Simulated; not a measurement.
## Energy of ZnCdTeSe along an even scaling of the cell

System: ZnCdTeSe (4 atoms in the cell).
Method: Kohn-Sham DFT of a periodic cell, PBE, built-in PAW, no spin polarisation.

The 5 runs differ only in the geometry, by an even scaling of the cell at fixed fractional positions. The structure derives from a Materials Project entry.

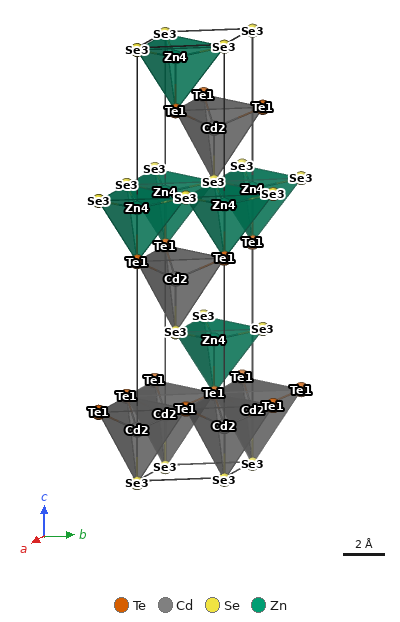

Figure 1. The structure of run 3 (polyhedral view of the cell 3 times as large as that of the calculation, set on its symmetry axes, seen slightly off an axis; polyhedra are completed across the faces of the cell; atoms are numbered from 1 in the order of the input).

## Input of run 3
```yaml
crystal:
  lattice:
    - [2.1854287657, 1.2617578862, 7.2125557434]
    - [-2.1854287657, 1.2617578862, 7.2125557434]
    - [0.0, -2.5235157723, 7.2125557434]
  atoms:
    - { symbol: Te, position: [0.50668633, 0.50668633, 0.50668633] }
    - { symbol: Cd, position: [0.11829467, 0.11829467, 0.11829467] }
    - { symbol: Se, position: [0.994869, 0.994869, 0.994869] }
    - { symbol: Zn, position: [0.63015, 0.63015, 0.63015] }
hamiltonian:
  xc: pbe
  pseudopotentials: { kind: paw }
kpoints:
  mp_grid: { grid: [7, 7, 7] }
scf:
  occupations: { method: fermi_dirac, width: 0.05 }
output:
  forces: true
  stress: true
  eigenvalues: true
```

Command:
```bash
dft run input.yaml --threads 2 --pin off --max-ram 5120MiB --backend cpu --events-out ev --progress --plain --runs-dir out
```

Lattice vectors (Å) and fractional positions of run 3:
```
   2.185429    1.261758    7.212556
  -2.185429    1.261758    7.212556
   0.000000   -2.523516    7.212556
Te  0.506686  0.506686  0.506686
Cd  0.118295  0.118295  0.118295
Se  0.994869  0.994869  0.994869
Zn  0.630150  0.630150  0.630150
```

Run 2 differs from it as follows:
```diff
-    - [2.1854287657, 1.2617578862, 7.2125557434]
-    - [-2.1854287657, 1.2617578862, 7.2125557434]
-    - [0.0, -2.5235157723, 7.2125557434]
+    - [2.1707610166, 1.2532894573, 7.1641478705]
+    - [-2.1707610166, 1.2532894573, 7.1641478705]
+    - [0.0, -2.5065789145, 7.1641478705]
```

## Results, with one run withheld

| run | volume per atom (Å³) | free energy per atom, from the lowest run given (meV) | pressure (GPa) |
| --- | --- | --- | --- |
| 1 | 28.639 | 5.41 | 1.72 |
| 2 | 29.236 | ? | ? |
| 3 | 29.833 | 0.00 | −0.19 |
| 4 | 30.429 | 2.24 | −1.00 |
| 5 | 31.026 | 7.31 | −1.71 |

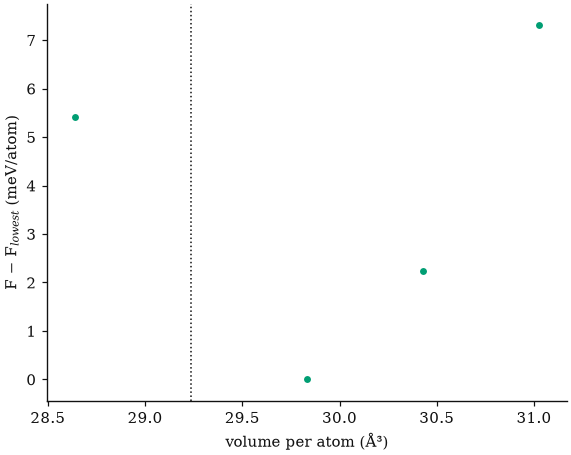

Figure 2. Free energy per atom of the runs given; the dotted line marks run 2.

What should run 2 give?

A quadratic polynomial in V^(−2/3) (the Birch–Murnaghan form), fitted to the 4 runs given, misses them by at most 0.01 meV per atom. With x = V^(−2/3) − 0.10367 Å⁻², it reads F = 0.22429 − 980.86 x + 8.2941e+05 x² (meV per atom). At run 2 it gives 0.96 meV per atom, and the run itself gives 0.93. The slope of the fit gives a pressure −dF/dV of 0.71 GPa there, and the run prints 0.71 GPa. The fit has its minimum at 29.704 Å³ per atom, where V d²F/dV² gives 43.2 GPa. Cell shape and fractional positions are held, so this is the stiffness under even scaling; the relaxed bulk modulus wasn't computed.

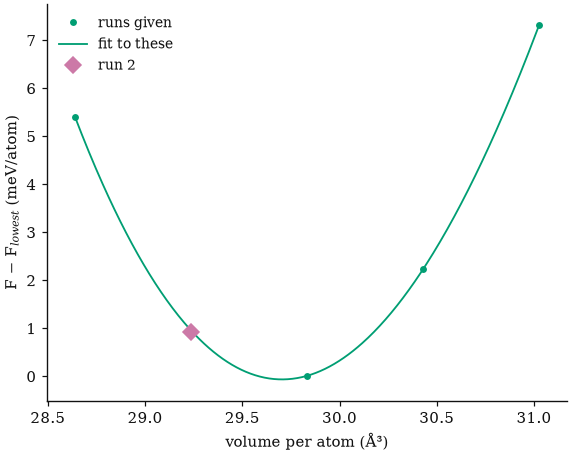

Figure 3. The fit and the withheld run.

## Output, shortened to warnings, some set-up lines, iterations and results (run 2)
```
Basis set: ecut = 420 eV, 2303 PW (Γ), FFT grids on a1−a3, a2−a3, a3, exchange–correlation on 60×60×108 points (8 copies of the dense FFT grid, shifted against one another)
Symmetry: 6 space group operations
k-points: 44 of 343 (time reversal used)
Initial density: superposition of atomic densities (neutral atoms: chi_scale 0, normalization atom), corrected by the library's trained network
[...]
SCF iter   1: F=—  HF=-24024.494640 eV  |F-HF|=—  |Δ(HF+E_count)|=         —  Δρ=1.07e-3  dr2=2.91e-3  ethr=1.77e-3  ⟨swp⟩=7.2  Hψ=7052  notcnv=0  defer=2
SCF iter   2: F=—  HF=-24024.494823 eV  |F-HF|=—  |Δ(HF+E_count)|=   1.83e-4  Δρ=6.29e-4  dr2=8.83e-4  ethr=4.54e-6  ⟨swp⟩=2.2  Hψ=2912  notcnv=0  defer=26
SCF iter   3: F=—  HF=-24024.494926 eV  |F-HF|=—  |Δ(HF+E_count)|=   1.02e-4  Δρ=2.73e-4  dr2=7.31e-5  ethr=1.38e-6  ⟨swp⟩=2.0  Hψ=2433  notcnv=0  defer=5
SCF iter   4: F=—  HF=-24024.494938 eV  |F-HF|=—  |Δ(HF+E_count)|=   1.21e-5  Δρ=1.02e-4  dr2=1.86e-5  ethr=1.14e-7  ⟨swp⟩=2.0  Hψ=2966  notcnv=0  defer=5
SCF iter   5: F=—  HF=-24024.494960 eV  |F-HF|=—  |Δ(HF+E_count)|=   2.23e-5  Δρ=8.77e-5  dr2=6.83e-6  ethr=2.91e-8  ⟨swp⟩=2.0  Hψ=2252  notcnv=0  defer=5
SCF iter   6: F=—  HF=-24024.494965 eV  |F-HF|=—  |Δ(HF+E_count)|=   4.68e-6  Δρ=3.75e-5  dr2=1.35e-6  ethr=1.07e-8  ⟨swp⟩=2.0  Hψ=2302  notcnv=0  defer=5
SCF iter   7: F=—  HF=-24024.494965 eV  |F-HF|=—  |Δ(HF+E_count)|=   5.10e-7  Δρ=9.20e-6  dr2=1.54e-7  ethr=2.12e-9  ⟨swp⟩=2.0  Hψ=2258  notcnv=0  defer=5
SCF iter   8: F=-24024.494966 eV  HF=-24024.494966 eV  |F-HF|=1.34e-8  |Δ(HF+E_count)|=   3.05e-7  Δρ=2.70e-6  dr2=2.02e-8  ethr=1.56e-10  ⟨swp⟩=7.3  Hψ=7117  notcnv=0
SCF 1 converged in 8 iterations: F = -24024.494966 eV  dr2 = 2.02e-8
SCF converged after 8 iterations
Free energy (F): -24024.494966 eV
Harris-Foulkes:  -24024.494966 eV  (|F-HF|=1.34e-8)
Internal energy: -24024.493906 eV  (E = F + TS)
E sigma→0 (E₀):  -24024.494436 eV
Entropy (-TS):   -0.001060 eV (-0.265 meV/atom)
Fermi energy:    7.279315 eV
--- Per-component energies (eV) ---
  E_band       = -1189.566084
  E_kinetic    = 933.851737
  E_local      = -9922.965648  (includes V_loc(G=0)·N_el)
  E_nonlocal   = -257.183351
  E_hartree    = 4816.195347
  E_xc         = -541.318210
  E_vxc        = -474.442710  (∫ρ·V_xc dr)
  E_paw        = -12486.618032  (= ΣΔE_a)
  E_vpaw       = -1101.218651  (= ΣTr[D̂ρ^β])
  E_aug_tail   = -0.001163  (compensation charges beyond the density's cutoff)
  E_ewald      = -6566.454586
  E_smearing   = -0.001060  (= −TS)
  E_closure    = 0.000000  (closes the sum)
  Σ components = -24024.494966   (vs F -24024.494966, Δ=0.00e0)
--- Forces (eV/Å), atoms counted from 1 ---
  atom   1  Te     0.00000000     0.00000000     0.05439583
  atom   2  Cd     0.00000000    -0.00000000    -0.04837218
  atom   3  Se     0.00000000     0.00000000     0.00283349
  atom   4  Zn    -0.00000000    -0.00000000    -0.00886089
  max |Σ_I F_I| component: 3.76e-6 eV/Å
--- Stress (GPa, compression-positive) ---
        0.657459       0.000000       0.000000
        0.000000       0.657459       0.000000
        0.000000       0.000000       0.810162
  P = ⅓ Tr σ = 0.7084 GPa (7.084 kbar)
```

Time and hardware: 5 timed runs behind this (PBE single point; inputs of 4 atoms) took 10 to 13 s of wall time each (median 11 s), on 2 threads of Intel Xeon at 2.7 GHz. The hosts were shared with other jobs. The program was a development build.
